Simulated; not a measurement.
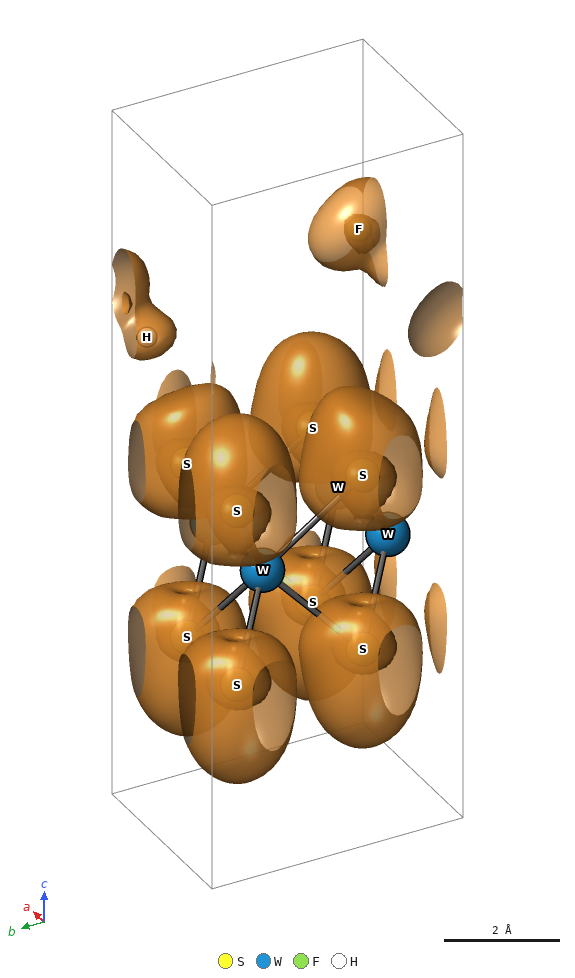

*HW₄S₈F (slab). Isosurface of the ELF at 0.7 (orange), seen at an oblique angle. Only the valence region is drawn (cores and ρ < 0.01 e/Å³ removed). Sticks mark near contacts.*

Level of theory: DFT PBE+D3(BJ), scalar-relativistic, plane waves, PAW.

Core electrons are frozen (PAW), and the valence fields are smoothed inside the atomic spheres.

Input

```
crystal:
  lattice:
    - [6.3144062686, 0.0, 0.0]
    - [-3.1572031343, 5.4684362384, 0.0]
    - [0.0, 0.0, 21.6063666289]
  atoms:
    - { symbol: S, position: [0.6666666667, 0.3333333333, 0.3702612353] }
    - { symbol: S, position: [0.6666666667, 0.8333333333, 0.3702612353] }
    - { symbol: S, position: [0.1666666667, 0.3333333333, 0.3702612353] }
    - { symbol: S, position: [0.1666666667, 0.8333333333, 0.3702612353] }
    - { symbol: W, position: [0.3333333333, 0.1666666667, 0.4432506886] }
    - { symbol: W, position: [0.3333333333, 0.6666666667, 0.4432506886] }
    - { symbol: W, position: [0.8333333333, 0.1666666667, 0.4432506886] }
    - { symbol: W, position: [0.8333333333, 0.6666666667, 0.4432506886] }
    - { symbol: S, position: [0.6666666667, 0.3333333333, 0.5162393955] }
    - { symbol: S, position: [0.6666666667, 0.8333333333, 0.5162393955] }
    - { symbol: S, position: [0.1666666667, 0.3333333333, 0.5162393955] }
    - { symbol: S, position: [0.1666666667, 0.8333333333, 0.5162393955] }
    - { symbol: F, position: [0.9166666667, 0.0833333333, 0.6078790513] }
    - { symbol: H, position: [0.8236485639, -0.0625384041, 0.6292199832] }
basis:
  ecutwfc: 420
kpoints:
  mp_grid: { grid: [3, 3, 1] }
hamiltonian:
  xc: pbe
  dispersion: d3bj
scf:
  occupations: { method: gaussian, width: 0.05 }
output:
  forces: true
  eigenvalues: true
  write_density: true
  write_potential: true
  elf: true
  volumetric_format: npy
relax:
  adjacent_minimum: "off"
  f_tol: 0.04
  max_steps: 100
  constraints: [{ sites: [0, 1, 2, 3] }]
efield:
  axis: 3
  dipole_correction: true
  ramp_width: 0.04
```

Run with:

```sh
dft run input.yaml --threads 4 --pin off --max-ram 10240MiB --backend cpu --events-out ev --progress --plain --runs-dir out
```

The fields are those of the relaxed geometry.

Question: Describe the localisation domains.

Answer: At this value the surface marks out eight regions wrapped around S (the valence shell of each) and one joined region spread over several atoms (F, H), in which their bonds and any lone pairs are merged, counted in one cell of 14 atoms. Counts are for one cell; the picture repeats the cell along the surface. Profiles from the grid: F–H (0.94 Å): the ELF climbs to about 0.95 towards the hydrogen, as it does in any bond to H: an ordinary covalent bond to hydrogen. W–S (2.41 Å): the ELF peaks at about 0.85 in the valence shell of S, 0.8 Å from its nucleus, and is about 0.50 at the midpoint.

Question: Does the calculation make it a metal, or give it a gap?

Answer: It is gapped, with a Kohn–Sham gap of 1.9 eV at the computed k-points (the band edges may lie off the mesh, which would make the gap smaller).
